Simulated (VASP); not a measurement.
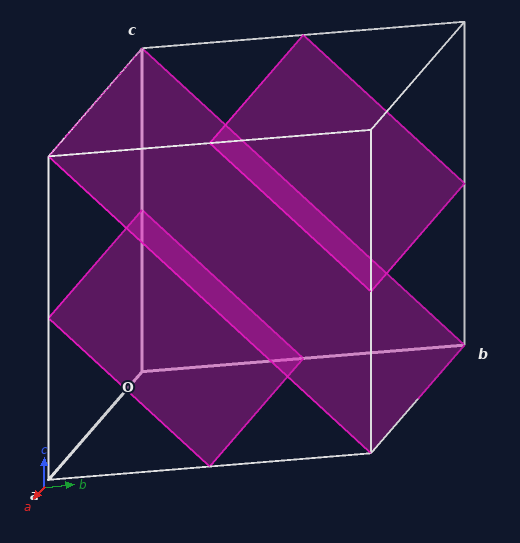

Crystal: CsReF6, an entry of the Crystallography Open Database, as set up for an electronic-structure calculation. Every member of one family of equally spaced planes, hx + ky + lz = a whole number, that cuts the unit cell is shaded (one member passes through the origin O, touching the cell only at an edge or corner). The drawing is computed from the coordinates (standard cell, symmetry found to 0.002 Å).

a = 7.853 Å, b = 7.853 Å, c = 8.140 Å, α = 90.00°, β = 90.00°, γ = 120.00°.

Question: Which (hkl) family is drawn?

Answer: (0 2 2), in four indices (0 2 −2 2); the opposite sign names the same planes. The member next to the origin meets the axes a never, b at 1/2, c at 1/2.

Question: What is the spacing?

Answer: d = 2.610 Å.

Question: The space group is R-3 (No. 148, hexagonal axes). How many reflections hkl are equivalent to this one (itself included), and does it occur?

Answer: 6 reflections are equivalent in the Laue class -3. The reflection is systematically absent, by the centring.

Timing: the PBE single point behind this (8 atoms in its input) took 5.2 min on one MPI rank of Intel Xeon Platinum 8175M (Skylake/Cascade Lake). Launch command: `mpirun -np 1 vasp_std > vasp.out`. The host was shared, so the time is rough.
